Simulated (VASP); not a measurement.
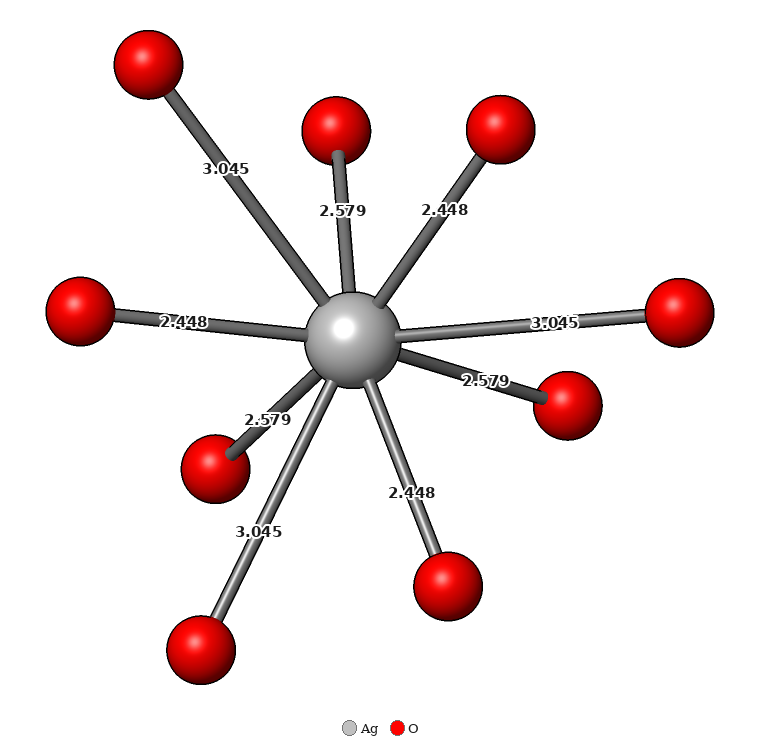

The surroundings of site Ag1 (at 0.333, 0.667, 0.167) in AgNO$_{3}$ (R3c, No. 161), with bond lengths in Å.

Origin of the cell: an entry of the Crystallography Open Database, as set up for an electronic-structure calculation.

```
Ag O N
1.0
     5.16000    0.00000    0.00000
    -2.58000    4.46869    0.00000
     0.00000    0.00000   16.58000
Ag O N
6 18 6
Direct
  0.33333 0.66667 0.16667
  0.00000 0.00000 0.00000
  0.00000 0.00000 0.50000
  0.66667 0.33333 0.33333
  0.66667 0.33333 0.83333
  0.33333 0.66667 0.66667
  0.94147 0.40913 0.05413
  0.59087 0.53233 0.05413
  0.46767 0.05853 0.05413
  0.92420 0.72520 0.22080
  0.80100 0.07580 0.22080
  0.27480 0.19900 0.22080
  0.60813 0.74247 0.38747
  0.25753 0.86567 0.38747
  0.13433 0.39187 0.38747
  0.59087 0.05853 0.55413
  0.46767 0.40913 0.55413
  0.94147 0.53233 0.55413
  0.27480 0.07580 0.72080
  0.92420 0.19900 0.72080
  0.80100 0.72520 0.72080
  0.25753 0.39187 0.88747
  0.13433 0.74247 0.88747
  0.60813 0.86567 0.88747
  0.66667 0.33333 0.05783
  0.00000 0.00000 0.22450
  0.33333 0.66667 0.39117
  0.66667 0.33333 0.55783
  0.00000 0.00000 0.72450
  0.33333 0.66667 0.89117
```

Bond valence s = exp((R0 − d)/b), R0 fitted to published crystal structures with b = 0.37 Å; R0 in Å: Ag+–O 1.824.

Question: Calculate the bond-valence sum of Ag1 from the bonds drawn.

Answer: 3 × 0.185 + 3 × 0.130 + 3 × 0.037 = 1.06 v.u., against a formal valence of 1: a close match.

Further R0 (Å): N5+–O 1.434.

Question: And over the whole structure?

Answer:
```json
{"site": "Ag1", "x, y, z": "0.333, 0.667, 0.167", "formal valence": "+1", "bond-valence sum": "1.09", "difference": "0.09"}
{"site": "O1", "x, y, z": "0.941, 0.409, 0.054", "formal valence": "−2", "bond-valence sum": "1.93", "difference": "-0.07"}
{"site": "N1", "x, y, z": "0.667, 0.333, 0.058", "formal valence": "+5", "bond-valence sum": "4.71", "difference": "-0.29"}
```

These sums include all anions within 5 Å. The global instability index (root mean square of the differences over all atoms) is 0.14 v.u.: moderate strain, common in real structures. The cell was not relaxed for this table, and a volume that is off by a few per cent shifts all sums together.

The PBE single point behind this (10 atoms in its input) took 1.9 min on one MPI rank of Intel Xeon 6975P-C (Granite Rapids). The command was `mpirun -np 1 vasp_std > vasp.out`. The host was shared with other jobs.
